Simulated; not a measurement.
## Run report: WO$_{3}$, geometry relaxation (part 1 of 3)

- system: WO$_{3}$ (P4/ncc, 16 atoms in the cell)
- method: DFT, PBE, plane-wave PAW, default files, scalar-relativistic, frozen cores, no spin polarisation

Its volume is 0.98 times that of the source entry. It belongs to a series of runs on one base structure; here: volume scaled by 0.98, ions relaxed.

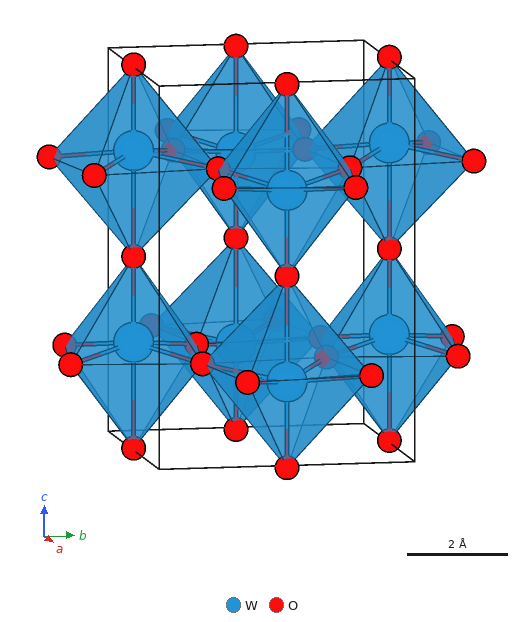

*The starting structure (polyhedral view of the cell of the calculation, seen slightly off an axis; polyhedra are completed across the faces of the cell).*

### Input file
```yaml
crystal:
  lattice:
    - [5.2530056419, 0.0, 0.0]
    - [0.0, 5.2530056419, 0.0]
    - [0.0, 0.0, 7.8098292825]
  atoms:
    - { symbol: W, position: [0.5, 0.0, 0.2818498947] }
    - { symbol: W, position: [0.0, 0.5, 0.2181501053] }
    - { symbol: W, position: [0.0, 0.5, 0.7181501053] }
    - { symbol: W, position: [0.5, 0.0, 0.7818498947] }
    - { symbol: O, position: [0.2116640074, 0.7883359926, 0.25] }
    - { symbol: O, position: [0.7116640074, 0.7116640074, 0.25] }
    - { symbol: O, position: [0.7883359926, 0.2116640074, 0.25] }
    - { symbol: O, position: [0.2883359926, 0.2883359926, 0.25] }
    - { symbol: O, position: [0.2883359926, 0.7116640074, 0.75] }
    - { symbol: O, position: [0.7883359926, 0.7883359926, 0.75] }
    - { symbol: O, position: [0.7116640074, 0.2883359926, 0.75] }
    - { symbol: O, position: [0.2116640074, 0.2116640074, 0.75] }
    - { symbol: O, position: [0.5, 0.0, 0.0055895368] }
    - { symbol: O, position: [0.0, 0.5, 0.4944104632] }
    - { symbol: O, position: [0.0, 0.5, 0.9944104632] }
    - { symbol: O, position: [0.5, 0.0, 0.5055895368] }
kpoints:
  mp_grid: { grid: [5, 5, 3] }
scf:
  occupations: { method: fermi_dirac, width: 0.02 }
hamiltonian:
  xc: pbe
  pseudopotentials: { kind: paw, frozen_core: stored }
output:
  forces: true
  stress: true
  populations: true
  efg: { quadrupole_moments_barn: { O: -0.02558 } }
  write_density: true
  write_potential: true
  elf: true
  volumetric_format: npy
relax:
  f_tol: 0.02
  max_steps: 60
```

Run as:
```bash
dft run input.yaml --threads 4 --pin off --max-ram 8192MiB --backend cpu --events-out ev --progress --plain --runs-dir out
```

### Log
```
Warning: output.stress: scf.convergence.dr2_threshold = 1e-7 eV (the SCF's general default) is looser than the 1.6e-9 eV advised for a printed stress (1e-10 eV for each atom of the cell: 16). What an SCF threshold leaves in a stress goes as its square root, and in the free energy as the threshold itself, and one threshold admits the most on a small cell: of the crystals measured, under no hybrid functional and no lock of the moments, on runs that ended without the residual-converged pass, on stresses that held no estimate of that error, the worst erred by over 100 MPa in a component at 1e-7 eV an atom and by under 5 at 1e-10. Every solve of this run answers to scf.convergence.dr2_threshold, and the tensor of one is reported: a single SCF on the reported geometry and on this run's grids (its basis.xc_grid and basis.ecutrho_ratio typed), with scf.convergence.dr2_threshold at 1.6e-9 eV or tighter, prints it and tightens no other solve. Else set scf.convergence.dr2_threshold to 1.6e-9 eV or tighter. The threshold is an SCF's pass mark: one that does not reach it within its budget of iterations ends unconverged, or closes short of it on a stop that the run arms, and scf.convergence.dr2_threshold's page says what that costs each kind of run
W: output.efg is read without spin–orbit coupling, which moves field gradients at and beside such atoms by some per cent and up to a factor of two; PAW files take it under magnetization.noncollinear and magnetization.spin_orbit
Engine: dft, x86_64-unknown-linux-gnu
Pseudopotentials: kind: paw
Pseudopotential: W, paw, valence charge 14, recommended cutoff 420 eV (normal), W.paw
Pseudopotential: O, paw, valence charge 6, recommended cutoff 420 eV (normal), O.paw
Functional definition: PBE
  parameter kappa = 0.804
  parameter beta = 0.06672455060314922
  exchange = pbe_x(kappa = kappa, mu = beta*pi^2/3)
  correlation = pbe_c(beta = beta)
Crystal: 16 atoms, lattice volume = 215.505 Å³
Basis set: ecut = 420 eV, 4203 PW (Γ), exchange–correlation on 72×72×108 points (8 copies of the dense FFT grid, shifted against one another)
Bands: 80, of which v1, the nominal top of the filled ones, is band 64 counted from 1 (63 counted from 0)
Symmetry: 16 space group operations
Space group: P4/ncc (ITA 130), of the structure as read, at distance tolerance 6.0e-5 Å
k-points: 12 of 75
Non-local potential: W, projectors of the file, l = 0: 3, l = 1: 2, l = 2: 2, l = 3: 1
Non-local potential: O, projectors of the file, l = 0: 2, l = 1: 2, l = 2: 1
PAW form: soft (Blöchl's): semilocal exchange-correlation on the pseudo side does not see the compensation charge
PAW one-centre angular grid: W, 590 points (default); XC on 64 Gauss nodes
PAW one-centre angular grid: O, 110 points (default); XC on 64 Gauss nodes
Initial density: superposition of atomic densities (neutral atoms: chi_scale 0, normalization atom), corrected by the library's trained network
Initial wavefunctions: pseudopotential atomic-orbital guess
Functional: x = pbe(κ = 0.804, μ = 0.2195149727645171), c = pbe(β = 0.06672455060314922)
SCF iter   1: F=—  HF=-48353.368582 eV  |F-HF|=—  |Δ(HF+E_count)|=         —  Δρ=2.70e-3  dr2=6.54e-3  ethr=1.77e-3  ⟨swp⟩=6.0  Hψ=3581  notcnv=0  defer=57
preconditioner: auto → Resta (q_TF=auto, 2.501 Å⁻¹)  ε∞=5.7  [insulator: Δε(μ)=1.120 eV  Ē_g=11.489 eV  σ=0.020 eV  W_gap=1.00  n_scr=50 (ndim 8)  ℏωp=24.8 eV  f_vac=0.177  D(μ)=0.00/eV (n_scr^D=0)  ε∞_Penn≈5.7]
SCF iter   2: F=—  HF=-48353.371566 eV  |F-HF|=—  |Δ(HF+E_count)|=   2.98e-3  Δρ=1.51e-3  dr2=1.96e-3  ethr=5.11e-6  ⟨swp⟩=2.0  Hψ=1864  notcnv=0  defer=71
SCF iter   3: F=—  HF=-48353.372896 eV  |F-HF|=—  |Δ(HF+E_count)|=   1.33e-3  Δρ=8.00e-4  dr2=1.25e-3  ethr=1.53e-6  ⟨swp⟩=2.0  Hψ=1442  notcnv=0  defer=71
SCF iter   4: F=—  HF=-48353.372698 eV  |F-HF|=—  |Δ(HF+E_count)|=   1.99e-4  Δρ=1.34e-4  dr2=3.31e-5  ethr=9.76e-7  ⟨swp⟩=2.0  Hψ=1373  notcnv=0  defer=71
iter 5 did not close the SCF: its close was put off for the readings that it lacked (scf_convergence_deferred on its scf_iter line)
SCF iter   5: F=-48353.372719 eV  HF=-48353.372714 eV  |F-HF|=4.90e-6  |Δ(HF+E_count)|=   1.60e-5  Δρ=4.76e-5  dr2=6.27e-6  ethr=2.59e-8  ⟨swp⟩=2.2  Hψ=1284  notcnv=0  defer=71
SCF iter   6: F=-48353.372719 eV  HF=-48353.372719 eV  |F-HF|=1.91e-7  |Δ(HF+E_count)|=   5.30e-6  Δρ=2.26e-5  dr2=9.18e-7  ethr=4.90e-9  ⟨swp⟩=8.4  Hψ=7019  notcnv=0
SCF 1 converged in 6 iterations: F = -48353.372719 eV  dr2 = 9.18e-7
  greatest PAW one-centre occupation: 1.000 electrons in one spin orbital (limit 2), on the W atom at site 2 (counted from 0), in its partial waves of l = 0
relax step   1: F+E_penalty+E_count = -48353.37271934 eV  Δ(F+E_penalty+E_count) = +0.000e0 eV  max|allowed force component| = 4.761e-1 eV/Å  Δτ_max = 0.0000 Å  (6 SCF iters, dr2 threshold 1.00e-5 eV, accepted)
Initial density: handed on by an earlier stage of this run
Initial wavefunctions: those handed on with the density
iter 1 solved again at ethr=1.20e-5 eV; its pass at ethr=3.10e-3 eV (dr2=1.54e-2 eV) is discarded
SCF iter   1: F=—  HF=-48353.404066 eV  |F-HF|=—  |Δ(HF+E_count)|=         —  Δρ=3.11e-3  dr2=1.60e-2  ethr=1.20e-5  ⟨swp⟩=2.1  Hψ=2688  notcnv=0  defer=129
preconditioner: auto → Resta (q_TF=auto, 2.501 Å⁻¹)  ε∞=5.7  [insulator: Δε(μ)=1.118 eV  Ē_g=11.442 eV  σ=0.020 eV  W_gap=1.00  n_scr=50 (ndim 8)  ℏωp=24.8 eV  f_vac=0.176  D(μ)=0.00/eV (n_scr^D=0)  ε∞_Penn≈5.7]
SCF iter   2: F=—  HF=-48353.400841 eV  |F-HF|=—  |Δ(HF+E_count)|=   3.22e-3  Δρ=1.66e-3  dr2=3.98e-3  ethr=1.20e-5  ⟨swp⟩=2.0  Hψ=1296  notcnv=0  defer=129
SCF iter   3: F=—  HF=-48353.401463 eV  |F-HF|=—  |Δ(HF+E_count)|=   6.22e-4  Δρ=8.54e-4  dr2=1.28e-3  ethr=3.11e-6  ⟨swp⟩=2.0  Hψ=1419  notcnv=0  defer=129
SCF iter   4: F=—  HF=-48353.401240 eV  |F-HF|=—  |Δ(HF+E_count)|=   2.23e-4  Δρ=1.51e-4  dr2=3.20e-5  ethr=9.99e-7  ⟨swp⟩=2.0  Hψ=1241  notcnv=0  defer=129
SCF iter   5: F=—  HF=-48353.401256 eV  |F-HF|=—  |Δ(HF+E_count)|=   1.62e-5  Δρ=8.73e-5  dr2=1.56e-5  ethr=1.11e-8  ⟨swp⟩=11.2  Hψ=8640  notcnv=0
SCF iter   6: F=-48353.401255 eV  HF=-48353.401254 eV  |F-HF|=7.97e-7  |Δ(HF+E_count)|=   1.99e-6  Δρ=2.46e-5  dr2=1.21e-6  ethr=1.11e-8  ⟨swp⟩=11.0  Hψ=7267  notcnv=0
SCF 2 converged in 6 iterations: F = -48353.401255 eV  dr2 = 1.21e-6
  Residual-converged pass: ⟨swp⟩=1.1  Hψ=1009  notcnv=0  max |occ|·‖R‖ = 7.1e-9 eV (tolerance 1.0e-8 eV)  dr2=1.21e-6  dr2_onsite=3.41e-8  max |Δocc| = 2.2e-22
  greatest PAW one-centre occupation: 1.000 electrons in one spin orbital (limit 2), on the W atom at site 3 (counted from 0), in its partial waves of l = 0
relax step   2: F+E_penalty+E_count = -48353.40125522 eV  Δ(F+E_penalty+E_count) = -2.854e-2 eV  max|allowed force component| = 1.604e-1 eV/Å  Δτ_max = 0.0196 Å  (6 SCF iters, dr2 threshold 1.42e-5 eV, accepted)
SCF iter   1: F=—  HF=-48353.420942 eV  |F-HF|=—  |Δ(HF+E_count)|=         —  Δρ=2.73e-3  dr2=1.35e-2  ethr=2.23e-4  ⟨swp⟩=3.8  Hψ=1923  notcnv=0  defer=130
preconditioner: auto → Resta (q_TF=auto, 2.501 Å⁻¹)  ε∞=5.7  [insulator: Δε(μ)=1.119 eV  Ē_g=11.380 eV  σ=0.020 eV  W_gap=1.00  n_scr=50 (ndim 8)  ℏωp=24.8 eV  f_vac=0.174  D(μ)=0.00/eV (n_scr^D=0)  ε∞_Penn≈5.7]
SCF iter   2: F=—  HF=-48353.417724 eV  |F-HF|=—  |Δ(HF+E_count)|=   3.22e-3  Δρ=1.51e-3  dr2=4.36e-3  ethr=1.06e-5  ⟨swp⟩=1.4  Hψ=1127  notcnv=0  defer=130
SCF iter   3: F=—  HF=-48353.416722 eV  |F-HF|=—  |Δ(HF+E_count)|=   1.00e-3  Δρ=7.99e-4  dr2=1.14e-3  ethr=3.41e-6  ⟨swp⟩=2.0  Hψ=1365  notcnv=0  defer=130
SCF iter   4: F=—  HF=-48353.417814 eV  |F-HF|=—  |Δ(HF+E_count)|=   1.09e-3  Δρ=2.20e-4  dr2=6.50e-5  ethr=8.89e-7  ⟨swp⟩=2.0  Hψ=1282  notcnv=0  defer=130
SCF iter   5: F=—  HF=-48353.417836 eV  |F-HF|=—  |Δ(HF+E_count)|=   2.17e-5  Δρ=5.43e-5  dr2=7.26e-6  ethr=5.07e-8  ⟨swp⟩=2.2  Hψ=1216  notcnv=0  defer=130
SCF iter   6: F=—  HF=-48353.417839 eV  |F-HF|=—  |Δ(HF+E_count)|=   3.75e-6  Δρ=5.61e-5  dr2=6.76e-6  ethr=1.26e-9  ⟨swp⟩=10.7  Hψ=7150  notcnv=0
SCF iter   7: F=-48353.417839 eV  HF=-48353.417839 eV  |F-HF|=3.57e-7  |Δ(HF+E_count)|=   6.42e-7  Δρ=9.67e-6  dr2=2.32e-7  ethr=1.26e-9  ⟨swp⟩=8.2  Hψ=6925  notcnv=0
SCF 3 converged in 7 iterations: F = -48353.417839 eV  dr2 = 2.32e-7
relax step   3: F+E_penalty+E_count = -48353.41783920 eV  Δ(F+E_penalty+E_count) = -1.658e-2 eV  max|allowed force component| = 6.244e-2 eV/Å  Δτ_max = 0.0324 Å  (7 SCF iters, dr2 threshold 1.61e-6 eV, accepted)
SCF iter   1: F=—  HF=-48353.421706 eV  |F-HF|=—  |Δ(HF+E_count)|=         —  Δρ=2.09e-3  dr2=5.55e-3  ethr=4.02e-5  ⟨swp⟩=3.5  Hψ=1980  notcnv=0  defer=128
preconditioner: auto → Resta (q_TF=auto, 2.501 Å⁻¹)  ε∞=5.8  [insulator: Δε(μ)=1.123 eV  Ē_g=11.353 eV  σ=0.020 eV  W_gap=1.00  n_scr=50 (ndim 8)  ℏωp=24.8 eV  f_vac=0.174  D(μ)=0.00/eV (n_scr^D=0)  ε∞_Penn≈5.8]
SCF iter   2: F=—  HF=-48353.420691 eV  |F-HF|=—  |Δ(HF+E_count)|=   1.01e-3  Δρ=1.12e-3  dr2=1.78e-3  ethr=4.34e-6  ⟨swp⟩=1.0  Hψ=1104  notcnv=0  defer=128
SCF iter   3: F=—  HF=-48353.420524 eV  |F-HF|=—  |Δ(HF+E_count)|=   1.67e-4  Δρ=7.68e-4  dr2=1.12e-3  ethr=1.39e-6  ⟨swp⟩=2.0  Hψ=1390  notcnv=0  defer=128
SCF iter   4: F=—  HF=-48353.420317 eV  |F-HF|=—  |Δ(HF+E_count)|=   2.07e-4  Δρ=1.32e-4  dr2=2.17e-5  ethr=8.72e-7  ⟨swp⟩=2.0  Hψ=1380  notcnv=0  defer=128
SCF iter   5: F=—  HF=-48353.421625 eV  |F-HF|=—  |Δ(HF+E_count)|=   1.31e-3  Δρ=4.38e-5  dr2=3.65e-6  ethr=1.70e-8  ⟨swp⟩=2.1  Hψ=1552  notcnv=0  defer=128
SCF iter   6: F=—  HF=-48353.421625 eV  |F-HF|=—  |Δ(HF+E_count)|=   5.36e-7  Δρ=2.97e-5  dr2=1.65e-6  ethr=2.85e-9  ⟨swp⟩=2.0  Hψ=1399  notcnv=0  defer=128
SCF iter   7: F=-48353.421625 eV  HF=-48353.421625 eV  |F-HF|=1.10e-7  |Δ(HF+E_count)|=   5.04e-8  Δρ=5.69e-6  dr2=1.01e-7  ethr=3.46e-10  ⟨swp⟩=7.6  Hψ=6580  notcnv=0
SCF 4 converged in 7 iterations: F = -48353.421625 eV  dr2 = 1.01e-7
relax step   4: F+E_penalty+E_count = -48353.42162525 eV  Δ(F+E_penalty+E_count) = -3.786e-3 eV  max|allowed force component| = 1.710e-2 eV/Å  Δτ_max = 0.0179 Å  (7 SCF iters, dr2 threshold 4.43e-7 eV, accepted)
iter 1 solved again at ethr=2.14e-10 eV; its pass at ethr=3.10e-3 eV (dr2=2.74e-7 eV) is discarded
SCF iter   1: F=—  HF=-48353.420652 eV  |F-HF|=—  |Δ(HF+E_count)|=         —  Δρ=1.59e-5  dr2=2.72e-7  ethr=2.14e-10  ⟨swp⟩=2.0  Hψ=2934  notcnv=0  defer=128
preconditioner: auto → Resta (q_TF=auto, 2.501 Å⁻¹)  ε∞=5.8  [insulator: Δε(μ)=1.125 eV  Ē_g=11.353 eV  σ=0.020 eV  W_gap=1.00  n_scr=50 (ndim 8)  ℏωp=24.8 eV  f_vac=0.174  D(μ)=0.00/eV (n_scr^D=0)  ε∞_Penn≈5.8]
SCF iter   2: F=—  HF=-48353.421625 eV  |F-HF|=—  |Δ(HF+E_count)|=   9.74e-4  Δρ=1.11e-5  dr2=2.10e-7  ethr=2.12e-10  ⟨swp⟩=3.0  Hψ=2191  notcnv=0  defer=128
SCF iter   3: F=-48353.421625 eV  HF=-48353.421625 eV  |F-HF|=5.38e-8  |Δ(HF+E_count)|=   6.59e-9  Δρ=5.35e-6  dr2=5.05e-8  ethr=7.81e-11  ⟨swp⟩=6.7  Hψ=5847  notcnv=0
SCF 5 converged in 3 iterations: F = -48353.421625 eV  dr2 = 5.05e-8
relax step   5: F+E_penalty+E_count = -48353.42162526 eV  Δ(F+E_penalty+E_count) = -1.177e-8 eV  max|allowed force component| = 1.708e-2 eV/Å  Δτ_max = 0.0000 Å  (3 SCF iters, accepted)
```

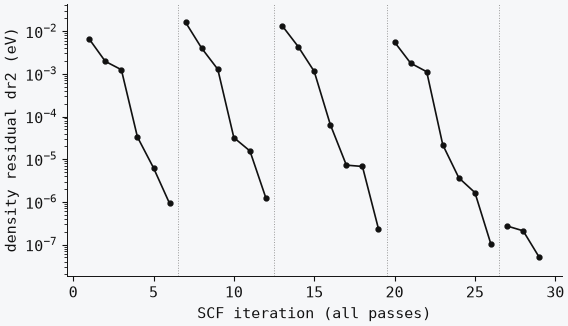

*Convergence of the self-consistent field: density residual dr2 against the SCF iteration. The dotted lines part the SCF passes of the relaxation: geometry steps, rejected trials and re-solves on a re-selected basis.*

The 5 passes take 3 to 7 iterations each, 29 in all.

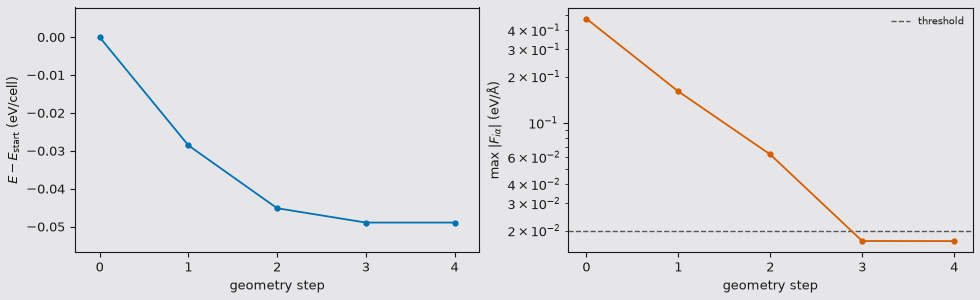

*Progress of the relaxation, step by step (the first geometry is step 0 here and step 1 in the log).*

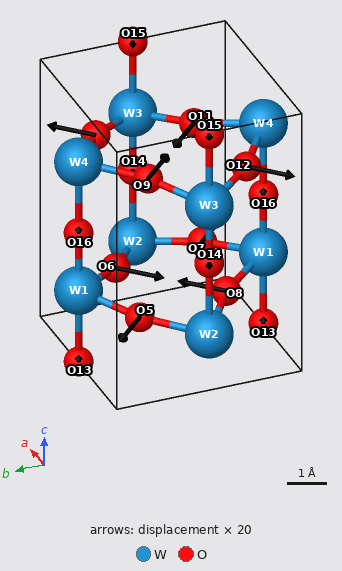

*The starting structure with the displacements as black arrows, magnified 20 times (ball-and-stick view of the cell of the calculation, seen at an oblique angle).*

The energy falls by 48.9 meV per cell of the calculation in 4 geometry steps. The largest force component goes from 0.48 to 0.017 eV/Å. The largest moves, 0.070 Å, are those of 8 atoms (O5, O6, O7, O8 and others). Largest moves by element: O 0.070 Å, W 0.004 Å. The cell stays as it was. Among the contacts that change: W1–O13 2.158 → 2.143 Å, W1–O16 1.747 → 1.762 Å, W1–O5 1.895 → 1.907 Å. Among the angles that change: W3–O9–W4 162.7° → 158.6°. The space group stays P4/ncc (No. 130). (Atoms are counted from 1 in the order of the input.)

```
NSCF: frozen V_eff on 12 k-points
the band table was solved once a step of the walk had ended and its energy, with any forces and stress, was formed, with the checks that follow a solve (4540 applications of the Hamiltonian). They found nothing against the state; the energy, forces and stress were not computed again (output.eigenvalues in the input reference)
SCF converged after 3 iterations
Free energy (F): -48353.421625 eV
Harris-Foulkes:  -48353.421625 eV  (|F-HF|=5.38e-8)
Internal energy: -48353.421625 eV  (E = F + TS)
E sigma→0 (E₀):  -48353.421625 eV
Fermi energy:    6.775441 eV
--- Per-component energies (eV) ---
  E_band       = -1355.108490
  E_kinetic    = 3881.252707
  E_local      = -10515.108679  (includes V_loc(G=0)·N_el)
  E_nonlocal   = 566.100158
  E_hartree    = 3851.439525
  E_xc         = -1941.180406
  E_vxc        = -2067.986375  (∫ρ·V_xc dr)
  E_paw        = -36142.627416  (= ΣΔE_a)
  E_vpaw       = -922.284643  (= ΣTr[D̂ρ^β])
  E_aug_tail   = 0.029413  (compensation charges beyond the density's cutoff)
  E_ewald      = -8053.326927
  E_smearing   = -0.000000  (= −TS)
  E_closure    = -0.000000  (closes the sum)
  Σ components = -48353.421625   (vs F -48353.421625, Δ=0.00e0)
--- Forces (eV/Å), atoms counted from 1 ---
  atom   1  W      0.00000000     0.00000000    -0.00495602
  atom   2  W     -0.00000000    -0.00000000     0.00495602
  atom   3  W     -0.00000000     0.00000000     0.00495602
  atom   4  W      0.00000000    -0.00000000    -0.00495602
  atom   5  O      0.00466946    -0.00466946    -0.00000000
  atom   6  O      0.00466946     0.00466946     0.00000000
  atom   7  O     -0.00466946     0.00466946     0.00000000
  atom   8  O     -0.00466946    -0.00466946    -0.00000000
  atom   9  O     -0.00466946     0.00466946     0.00000000
  atom  10  O     -0.00466946    -0.00466946     0.00000000
  atom  11  O      0.00466946    -0.00466946    -0.00000000
  atom  12  O      0.00466946     0.00466946     0.00000000
  atom  13  O      0.00000000     0.00000000    -0.01707679
  atom  14  O     -0.00000000    -0.00000000     0.01707679
  atom  15  O     -0.00000000     0.00000000     0.01707679
  atom  16  O      0.00000000    -0.00000000    -0.01707679
  max |Σ_I F_I| component: 9.32e-18 eV/Å
--- Stress (GPa, compression-positive) ---
        2.429002      -0.000000      -0.000000
       -0.000000       2.429002       0.000000
       -0.000000       0.000000       5.545722
  P = ⅓ Tr σ = 3.4679 GPa (34.679 kbar)
--- PAW observables at the nuclei: V_zz in 10²¹ V/m², potentials from the cell's mean, atoms counted from 1 ---
  atom   1  W  V_zz =   +12.096921   η = 0.0000   by run symmetry: allowed
            electrostatic potential = -14800.120037 V   contact ρ = none
  atom   2  W  V_zz =   +12.096921   η = 0.0000   by run symmetry: allowed
            electrostatic potential = -14800.120037 V   contact ρ = none
  atom   3  W  V_zz =   +12.096921   η = 0.0000   by run symmetry: allowed
            electrostatic potential = -14800.120037 V   contact ρ = none
  atom   4  W  V_zz =   +12.096921   η = 0.0000   by run symmetry: allowed
            electrostatic potential = -14800.120037 V   contact ρ = none
  atom   5  O  V_zz =    +4.595728   η = 0.4809   by run symmetry: allowed   C_q = -2.8426 MHz
            electrostatic potential = -623.649867 V   contact ρ = none
  atom   6  O  V_zz =    +4.595728   η = 0.4809   by run symmetry: allowed   C_q = -2.8426 MHz
            electrostatic potential = -623.649867 V   contact ρ = none
  atom   7  O  V_zz =    +4.595728   η = 0.4809   by run symmetry: allowed   C_q = -2.8426 MHz
            electrostatic potential = -623.649867 V   contact ρ = none
  atom   8  O  V_zz =    +4.595728   η = 0.4809   by run symmetry: allowed   C_q = -2.8426 MHz
            electrostatic potential = -623.649867 V   contact ρ = none
  atom   9  O  V_zz =    +4.595728   η = 0.4809   by run symmetry: allowed   C_q = -2.8426 MHz
            electrostatic potential = -623.649867 V   contact ρ = none
  atom  10  O  V_zz =    +4.595728   η = 0.4809   by run symmetry: allowed   C_q = -2.8426 MHz
            electrostatic potential = -623.649867 V   contact ρ = none
  atom  11  O  V_zz =    +4.595728   η = 0.4809   by run symmetry: allowed   C_q = -2.8426 MHz
            electrostatic potential = -623.649867 V   contact ρ = none
  atom  12  O  V_zz =    +4.595728   η = 0.4809   by run symmetry: allowed   C_q = -2.8426 MHz
            electrostatic potential = -623.649867 V   contact ρ = none
  atom  13  O  V_zz =    +1.867460   η = 0.0000   by run symmetry: allowed   C_q = -1.1551 MHz
            electrostatic potential = -623.431835 V   contact ρ = none
  atom  14  O  V_zz =    +1.867460   η = 0.0000   by run symmetry: allowed   C_q = -1.1551 MHz
            electrostatic potential = -623.431835 V   contact ρ = none
  atom  15  O  V_zz =    +1.867460   η = 0.0000   by run symmetry: allowed   C_q = -1.1551 MHz
            electrostatic potential = -623.431835 V   contact ρ = none
  atom  16  O  V_zz =    +1.867460   η = 0.0000   by run symmetry: allowed   C_q = -1.1551 MHz
            electrostatic potential = -623.431835 V   contact ρ = none
--- Band table (eV; the first three rows and the last of 12) ---
```

The run behind this (16 atoms in its input) took 5.6 s of wall time on 4 threads of AMD EPYC 9R45 (Zen 5), with a peak memory of 0.83 GiB. The host was shared, so the time is rough. The program was a development build.
